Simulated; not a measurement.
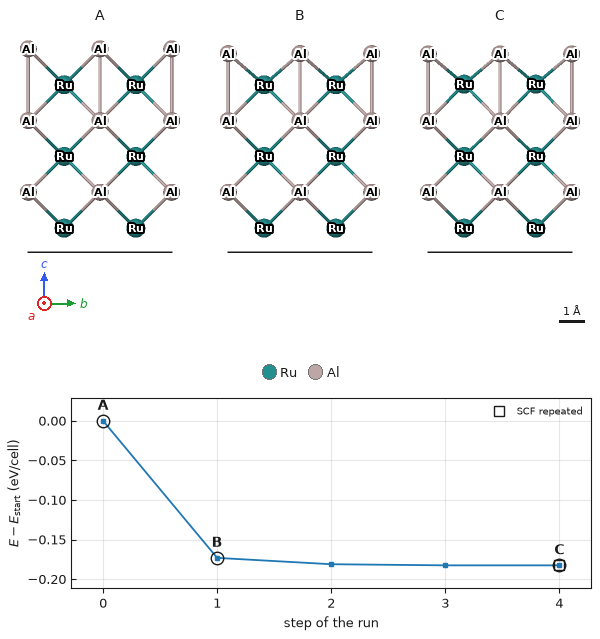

Frames of a constrained relaxation of a slab of composition AlRu (cut from the Pm-3m phase), marked on the history of the run. A ball-and-stick model of the 3 × 2 repeat of the cell, outlined in the plane, without the vacuum, seen along the a axis.

Case: clean slab, lower half held. The slab is the (1 0 0) face of AlRu. 3 atoms are held fixed.

The calculation used DFT PBEsol, scalar-relativistic, plane waves, PAW. (plane-wave cutoff 420 eV; k-point mesh 10 × 10 × 1; occupations gaussian; smearing width 0.1 eV; no spin polarisation; dipole correction; atoms relaxed in a fixed cell; force threshold 0.03 eV/Å; at most 70 steps)

> What happens along the run?

The largest move is that of an Al atom, 0.21 Å along the normal (−c). Largest moves by element: Al 0.21 Å, Ru 0.02 Å. The cell stays as it was. Some distances before and after: Al–Al 2.976 → 2.788 Å, Al–Ru 2.578 → 2.451 Å, Al–Ru 2.578 → 2.603 Å, Al–Ru 2.578 → 2.566 Å. Among the angles between lasting bonds that change: Ru–Al–Ru 109.5° → 118.4°, Ru–Al–Ru 70.5° → 74.8°. Over 3 accepted moves (4 points after the start) the energy falls by 0.183 eV per cell of the calculation. Largest force component left free by the constraints: 1.4 eV/Å at the start, 0.014 eV/Å at the end. 1 step only repeated the SCF at the same geometry. From step 0 to 1: an Al atom moves most (0.19 Å), energy −0.173 eV per cell of the calculation. From step 1 to 4: a Ru atom moves most (0.03 Å), energy −9.4 meV per cell of the calculation.

| step | E − E(0), meV/atom | largest force component, eV/Å | note |
| --- | --- | --- | --- |
| 0 | 0.00 | 1.4060 |  |
| 1 | -28.84 | 0.4745 |  |
| 2 | -30.18 | 0.1605 |  |
| 3 | -30.42 | 0.0142 |  |
| 4 | -30.42 | 0.0142 | same geometry, SCF repeated |

Cost: a run of the PBEsol relaxation behind this (6 atoms in its input) took 3.7 min of wall time on one thread of Intel Xeon at 2.5 GHz (Skylake/Cascade Lake), with a peak memory of 0.47 GiB. The command was `dft run input.yaml --threads 1 --pin off --max-ram 2560MiB --backend cpu --events-out ev --progress --plain --runs-dir out`. The host was shared, so the time is rough. The program was a development build.
